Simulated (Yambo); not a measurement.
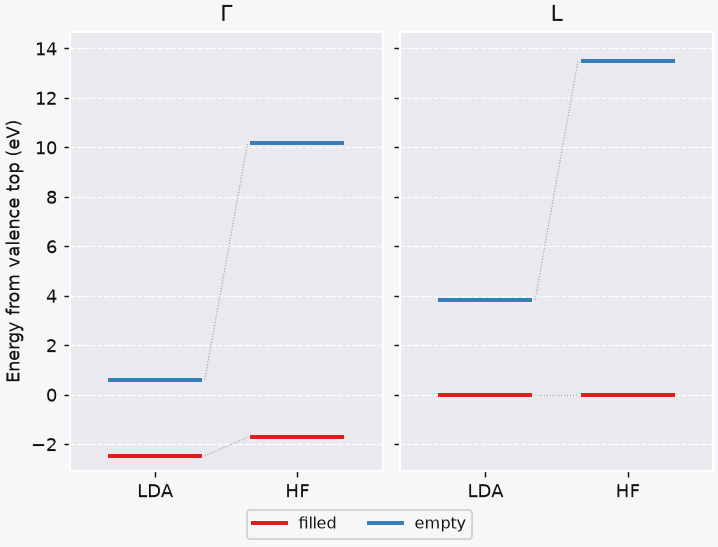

Levels at Γ and L in LDA and in HF, each set counted from its own valence top. Only the states that were corrected are drawn, so degenerate partners can be missing.

System: rocksalt AgCl, space group Fm-3m, 2 atoms in the primitive cell; cubic a = 5.470 Å. Starting point: LDA, PseudoDojo 0.4.1 SR LDA standard, no spin polarisation, no spin-orbit coupling, 4×4×4 k mesh, 1170 eV cutoff, fixed occupations (Yambo 5.3.0). Many-body step: HF with cutoff of exchange and Vxc 86 Ry.

**What does HF do to the gap?**

Over the k points that were corrected, the smallest gap goes from 0.61 eV in LDA (L to Γ) to 10.19 eV in HF (L to Γ), a change of +9.58 eV (+1562 %).

**Is the correction a rigid shift of the empty levels?**

Counted from the valence top, the lowest empty level moves by +9.58 eV at Γ and +9.64 eV at L: a spread of 0.06 eV on a mean of 9.61 eV, so one scissor shift describes this level well. Only two empty levels a point were corrected, so a higher one could drop under them. The top filled level also moves against the valence top, by +0.75 eV at Γ.

| k point | LDA direct gap (eV) | HF direct gap (eV) |
| --- | --- | --- |
| Γ | 3.09 | 11.91 |
| L | 3.84 | 13.48 |

Hartree-Fock has no screening and overstates gaps by far. The k mesh is coarse (spacing up to 0.50 Å⁻¹), so the values aren't converged.

The Yambo run behind this (2 atoms in its input) took 1.4 s of wall time on one thread of Arm Neoverse V1. The host was shared with other jobs. The ground-state run before it isn't counted.
